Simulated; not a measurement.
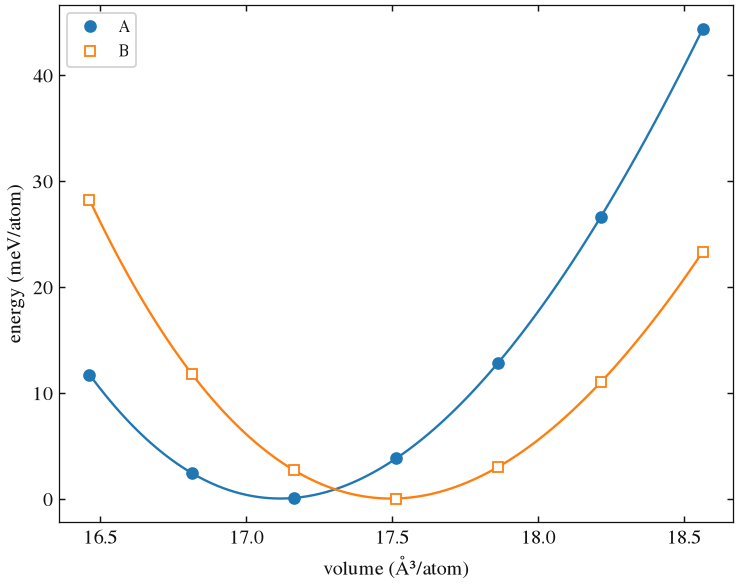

The figure compares two calculations of the energy against volume, each curve from its own zero. The first is for InPd, space group Pm-3m (No. 221).

The cell holds 2 atoms.

How it was computed, with an electronic-structure code: plane-wave DFT, no spin polarisation; energies at scaled volumes of the given cell, shape and fractions fixed, counted from the fit's minimum, third-order Birch-Murnaghan fit. Level: PBEsol.

k mesh 8×8×8; occupations Fermi–Dirac; smearing width 0.05 eV; potentials built-in PAW; wave cutoff 420 eV; density cutoff 1680 eV.

In the second, the level changes from PBEsol to PBE0. The second calculation uses k mesh 6×6×6.

### Which of A and B is the second calculation, and what did the change do?

B. The equilibrium volume rises from 17.12 to 17.50 Å³/atom (+2.2 %) and the bulk modulus falls from 138 to 130 GPa (−5.8 %).

V0 and the bulk modulus come from third-order Birch–Murnaghan fits.

Timing: 16 timed runs behind this (inputs of 2 atoms) needed 1.4 s to 4.4 min of wall time each (median 19 s), on 2 threads of AMD EPYC 7R13 (Zen 3) or Arm Neoverse N1, plus one NVIDIA H100 GPU for 7 of the runs. The hosts were shared, so the times are rough. The program was a development build.
